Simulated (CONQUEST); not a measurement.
# A series of single points on Ti₃AlN

System: Ti₃AlN (5 atoms in the cell).
Method: Kohn-Sham DFT of a periodic cell, PBE, PseudoDojo NC PBE, no spin polarisation (CONQUEST 1.3).

The 7 runs differ only in the geometry, by an even scaling of the cell at fixed fractional positions. The structure derives from a Materials Project entry.

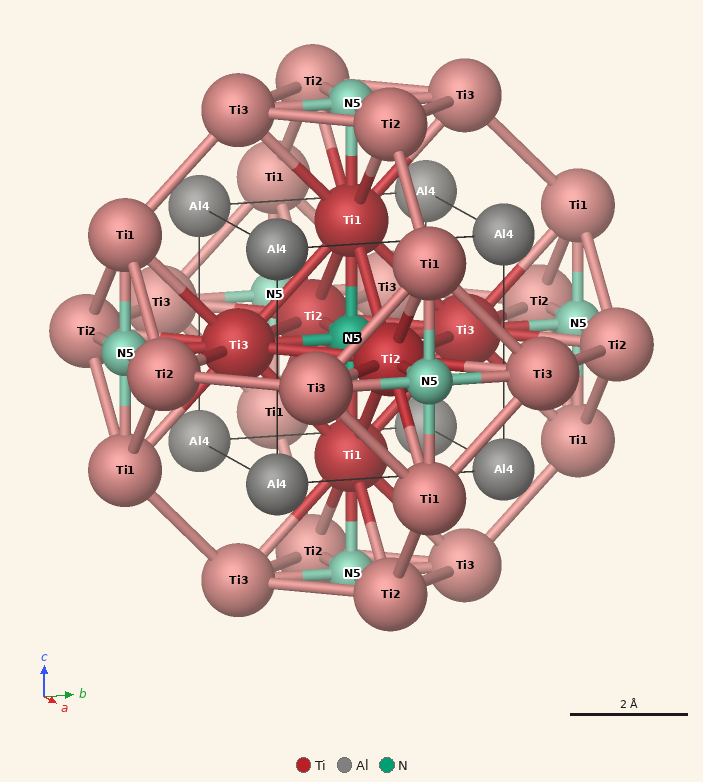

Figure 1. The structure of run 4 (ball-and-stick view of the cell of the calculation, seen slightly off an axis; neighbours outside the cell are drawn fainter; atoms are numbered from 1 in the order of the input).

**Input of run 4**
```
IO.Title Ti3AlN
IO.Coordinates coords.dat
IO.FractionalAtomicCoords T
IO.Iprint 2
IO.Iprint_init 1
General.NumberOfSpecies 3
General.PseudopotentialType hamann
AtomMove.TypeOfRun static
AtomMove.FullStress T
Grid.PointsAlongX 48
Grid.PointsAlongY 48
Grid.PointsAlongZ 48
DM.SolutionMethod diagon
Diag.MPMesh T
Diag.GammaCentred T
Diag.MPMeshX 7
Diag.MPMeshY 7
Diag.MPMeshZ 7
Diag.kT 0.00183747
minE.SCTolerance 1e-6
SC.MaxIters 100
IO.AtomChargeOutput T
%block ChemicalSpeciesLabel
1 47.880 Ti
2 26.980 Al
3 14.010 N
%endblock
```

Command:
```bash
OMP_NUM_THREADS=1 Conquest
```

Lattice vectors (Å) and fractional positions of run 4:
```
   4.117009    0.000000    0.000000
   0.000000    4.117009    0.000000
   0.000000    0.000000    4.117009
Ti  0.500000  0.500000  0.000000
Ti  0.000000  0.500000  0.500000
Ti  0.500000  0.000000  0.500000
Al  0.000000  0.000000  0.000000
N   0.500000  0.500000  0.500000
```

Run 5 has the same physical settings and fractional positions; its lattice vectors (Å) are:
```
   4.144274    0.000000    0.000000
   0.000000    4.144274    0.000000
   0.000000    0.000000    4.144274
```

**Results, with one run withheld**

| run | volume per atom (Å³) | free energy per atom, from the lowest run given (meV) | pressure (GPa) |
| --- | --- | --- | --- |
| 1 | 13.119 | 48.11 | 15.83 |
| 2 | 13.398 | 25.02 | 10.94 |
| 3 | 13.677 | 9.51 | 6.92 |
| 4 | 13.956 | 0.00 | 3.63 |
| 5 | 14.236 | ? | ? |
| 6 | 14.515 | 0.39 | −3.41 |
| 7 | 14.794 | 8.42 | −5.80 |

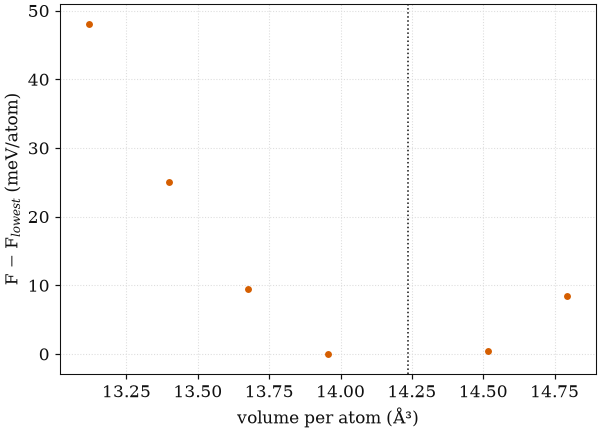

Figure 2. Free energy per atom of the runs given; the dotted line marks run 5.

Estimate the energy of run 5 from the others.

A cubic polynomial in V^(−2/3) (the Birch–Murnaghan form), fitted to the 6 runs given, misses them by at most 0.23 meV per atom. With x = V^(−2/3) − 0.17307 Å⁻², it reads F = 1.8237 + 3189.6 x + 5.6532e+05 x² − 1.7567e+06 x³ (meV per atom). At run 5 it gives −2.64 meV per atom, and the run itself gives −2.81. The slope of the fit gives a pressure −dF/dV of −0.06 GPa there, and the run prints −0.16 GPa. The two needn't agree exactly: the fit is approximate, and the printed stress carries an error of its own. The fit has its minimum at 14.231 Å³ per atom, where V d²F/dV² gives 168 GPa: the bulk modulus at this level, since symmetry fixes the shape and the positions.

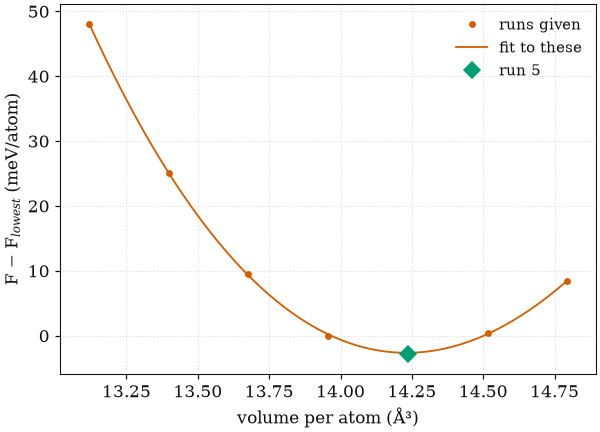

Figure 3. The fit and the withheld run.

**Some lines of the output (run 5)**
```
[...]
          DFT Total Energy                 :      -190.899871730189233 Ha
          Free Energy (E-TS)               :      -190.903770663386098 Ha
          DFT Total Energy                 :      -190.902340836836316 Ha
          Free Energy (E-TS)               :      -190.903753213801110 Ha
          DFT Total Energy                 :      -190.902379517648001 Ha
          Free Energy (E-TS)               :      -190.903751732037080 Ha
          DFT Total Energy                 :      -190.902383440345972 Ha
          Free Energy (E-TS)               :      -190.903751616444708 Ha
          DFT Total Energy                 :      -190.902384014711402 Ha
          Free Energy (E-TS)               :      -190.903751337057599 Ha
          DFT Total Energy                 :      -190.902383718960891 Ha
      | Free Energy as E-TS      =      -190.903751337057599 Ha
      |* DFT total energy        =      -190.902383718960891 Ha
    force: Average pressure:     -0.16075999 GPa
```

Notes: Also noted for this run: readDiagInfo: matrix size is a prime number 83; readDiagInfo: prime: set block_size_c = block_size_r = 1. With a small basis of atomic orbitals these values can differ much from converged plane-wave results.

Run times: 7 timed runs behind this (PBE equation of state) took 5.2 to 5.6 min of wall time each (median 5.4 min), on one thread of Intel Xeon Platinum 8259CL (Skylake/Cascade Lake). The hosts were shared, so the times are rough.
